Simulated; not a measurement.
Single-point calculation, with input and output: BaO

BaO (Fm-3m, 2 atoms in the cell), set up with DFT, LDA, plane waves, PAW.

The structure derives from an entry of the Crystallography Open Database.

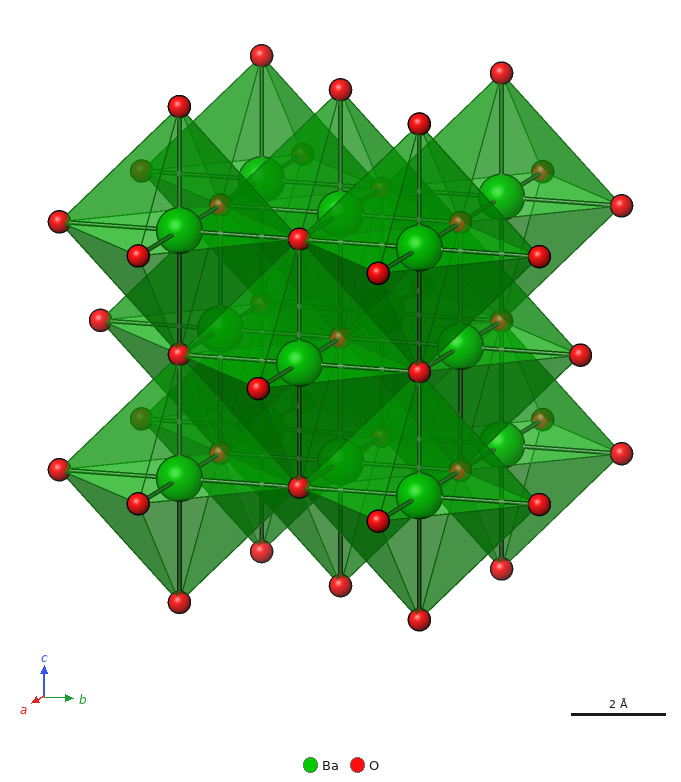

Figure 1. The structure (polyhedral view of the cell 4 times as large as that of the calculation, set on its symmetry axes, seen slightly off an axis; polyhedra are completed across the faces of the cell).

### The input
```yaml
crystal:
  lattice:
    - [0.0, 2.7171112969, 2.7171112969]
    - [2.7171112969, 0.0, 2.7171112969]
    - [2.7171112969, 2.7171112969, 0.0]
  atoms:
    - { symbol: Ba, position: [0.0, 0.0, 0.0] }
    - { symbol: O, position: [0.5, 0.5, 0.5] }
basis:
  ecutwfc: 420
kpoints:
  mp_grid: { grid: [8, 8, 8] }
hamiltonian:
  xc: lda
scf:
  occupations: { method: fermi_dirac, width: 0.3 }
  n_extra_bands: 0
  max_iter: 75
output:
  forces: true
  eigenvalues: true
  stress: true
```

Machine: 1 thread of Intel Xeon (Granite Rapids), 64 GiB of memory available, shared host.

Run as:
```bash
dft run input.yaml --threads 1 --pin off --max-ram 2560MiB --backend cpu --events-out ev --progress --plain --runs-dir out
```

### Output
```
Error: inconsistent input (scf.n_extra_bands, scf.occupations.method): n_bands = 8 leaves no empty band above the 8 bands per channel that the deck's 16 electrons occupy, and the occupations search for the Fermi level (a smearing at a finite width, or tetrahedra): a level found among occupied bands alone can fill a metal as an insulator; raise scf.n_extra_bands until at least 9 bands are solved (omitted, it auto-derives to 13) (see scf.n_extra_bands in the input reference)
```

### Outcome

```tsv
quantity	value
outcome	refused by the program
space group (tolerance 0.01 Å)	Fm-3m (225)
```

### What went wrong

This input holds a deliberate fault: too few bands (`scf.n_extra_bands` and `scf.occupations`). Smearing needs empty bands above the Fermi level. The program refused the input: “inconsistent input (scf.n_extra_bands, scf.occupations.method): n_bands = 8 leaves no empty band above the 8 bands per channel that the deck's 16 electrons occupy, and the occupations search for the Fermi level (a smearing at a finite width, or tetrahedra): a level found among occupied bands alone can fill a metal as an insulator …”

The run behind this (2 atoms in its input) lasted 0.11 s of wall time on one thread of Intel Xeon 6975P-C (Granite Rapids). The machine was shared with other jobs. The program was a development build.
